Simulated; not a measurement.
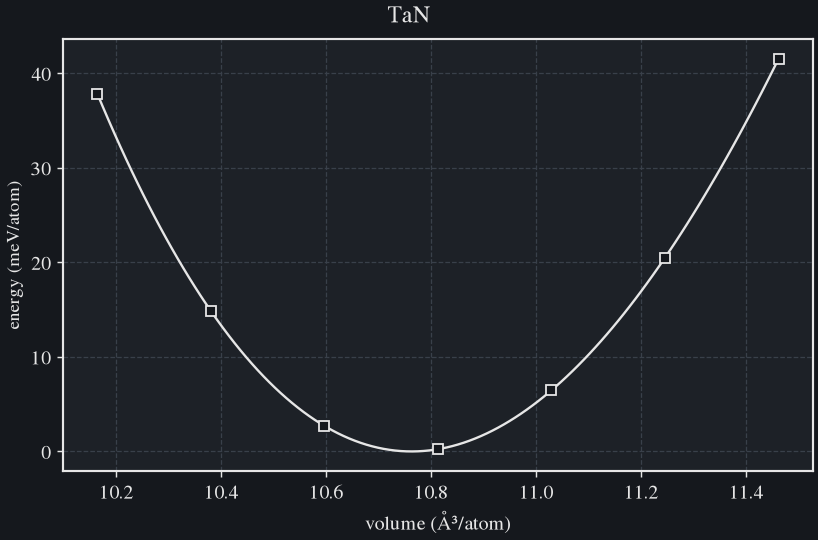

The plot gives the computed energy against volume for TaN, space group Fm-3m (No. 225).

Starting cell:
```cif
data_structure
_symmetry_space_group_name_H-M 'P 1'
_symmetry_Int_Tables_number 1
_cell_length_a 3.1273
_cell_length_b 3.1273
_cell_length_c 3.1273
_cell_angle_alpha 60.000
_cell_angle_beta 60.000
_cell_angle_gamma 60.000
_cell_volume 21.63
loop_
_atom_site_label
_atom_site_type_symbol
_atom_site_fract_x
_atom_site_fract_y
_atom_site_fract_z
_atom_site_occupancy
Ta1 Ta 0.50000 0.50000 0.50000 1
N1 N 0.00000 0.00000 0.00000 1
```

Computed with an electronic-structure code: plane-wave DFT, no spin polarisation; energies at scaled volumes of the given cell, shape and fractions fixed, counted from the fit's minimum, third-order Birch-Murnaghan fit. Level: PBE.

- k mesh: 10×10×10
- occupations: Fermi–Dirac
- smearing width: 0.05 eV
- potentials: SPMS NC
- wave cutoff: 1034 eV
- density cutoff: 4136 eV

How stiff is the solid, and where is its volume at rest?

A third-order Birch–Murnaghan fit gives V0 = 10.76 Å³/atom, B0 = 328 GPa and B′ = 4.4.

The PBE equation of state behind this (2 atoms in its input) took 19 s of wall time on 2 threads of Arm Neoverse V1. The host was shared with other jobs. The program was a development build.
